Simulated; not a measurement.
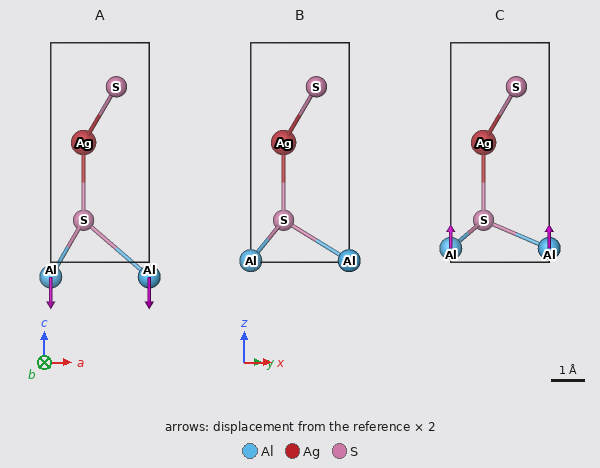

Crystalline AlAgS₂ (P3m1): the whole Al sublattice is shifted rigidly, along Cartesian [0 0 1], all else fixed. A ball-and-stick model of the cell of the calculation, seen along the b axis. Purple arrows: displacements from the reference.

Method: DFT PBEsol, scalar-relativistic, plane waves, PAW. Settings: plane-wave cutoff 420 eV; k-point mesh 9 × 9 × 4; occupations gaussian; smearing width 0.05 eV; no spin polarisation. Energies (free energies at the smearing named) are counted from the relaxed crystal.

Question: Rank the frames from lowest to highest energy.

Answer: Lowest first: B (the displacement 0.00 Å, 0 meV/cell), C (the displacement 0.375 Å, 877 meV/cell), A (the displacement −0.50 Å, 1575 meV/cell). Over the whole scan: the lowest computed point lies at the displacement 0.00 Å (0 meV/cell). The end points stand at 1575 meV/cell (−0.50 Å) and 877 meV/cell (0.375 Å). A fit over the points gives a curvature at zero of about 13 eV/Å² per cell. At the highest point the shortest interatomic distance is 2.21 Å, against 2.37 Å in the reference. The distortion keeps the space group P3m1. The band gap on the mesh, 1.82 eV in the reference, closes at −0.50 Å.

Time and hardware: 5 of the runs behind this (PBEsol single point; inputs of 4 atoms) took 7.3 to 10 s of wall time each (median 7.7 s), on one thread (processor not recorded). The program was a development build.
